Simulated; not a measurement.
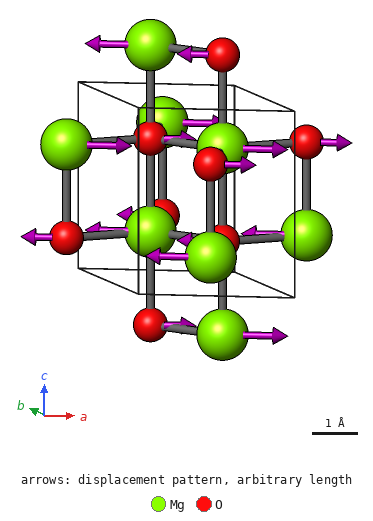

The lowest optical mode of solid MgO, space group P6₃/mmc (No. 194), at the zone centre. Displacements are drawn as purple arrows; their common scale and sign are arbitrary. Style: ball-and-stick. Shown: the cell of the calculation, slightly off an axis.

Computed with DFT PBE, scalar-relativistic, plane waves, PAW.

Input
```yaml
crystal:
  lattice:
    - [3.5207812466, 0.0, 0.0]
    - [-1.7603906233, 3.0490860007, 0.0]
    - [0.0, 0.0, 4.2381809045]
  atoms:
    - { symbol: Mg, position: [0.6666666667, 0.3333333333, 0.75] }
    - { symbol: Mg, position: [0.3333333333, 0.6666666667, 0.25] }
    - { symbol: O, position: [0.6666666667, 0.3333333333, 0.25] }
    - { symbol: O, position: [0.3333333333, 0.6666666667, 0.75] }
basis:
  ecutwfc: 420
kpoints:
  mp_grid: { grid: [6, 6, 6] }
hamiltonian:
  xc: pbe
scf:
  occupations: { method: fixed }
output:
  eigenvalues: true
phonons:
  method: dfpt
  dielectric: true
  rigid_motions: translations
  eigenvectors: true
  qmesh: [2, 2, 2]
  temperatures: { t_max: 1000, t_step: 100 }
  qpath:
    path:
      - [[0.0, 0.0, 0.0], [0.5, 0.0, 0.0], [0.33333333, 0.33333333, 0.0], [0.0, 0.0, 0.0], [0.0, 0.0, 0.5], [0.5, 0.0, 0.5], [0.33333333, 0.33333333, 0.5], [0.0, 0.0, 0.5]]
      - [[0.5, 0.0, 0.5], [0.5, 0.0, 0.0]]
      - [[0.33333333, 0.33333333, 0.5], [0.33333333, 0.33333333, 0.0]]
    npoints: 8
```

Run as
```bash
dft run input.yaml --threads 1 --pin off --max-ram 2560MiB --backend cpu --events-out ev --progress --plain --runs-dir out
```

Frequencies are those without the non-analytic (LO–TO) term.

Is this crystal at a minimum with respect to the drawn distortion?

Answer. Yes: this softest mode has a real frequency, and so have all others here. That speaks for this wave vector alone: the rest of the zone isn't judged here. This is the E₂g mode (doubly degenerate; one member of the set is drawn) at 286 cm⁻¹, the lowest optical level, Raman-active by symmetry. All motion is along a; atoms of one kind move against one another, with no net shift of any sublattice; it mainly bends the Mg–O bonds; the kinetic energy is shared as Mg 75 %, O 25 %.

The PBE phonon run behind this took 2.1 min (wall time) on one thread of Arm Neoverse V2, with a peak memory of 0.55 GiB. The host was shared, so the time is rough. The program was a development build.
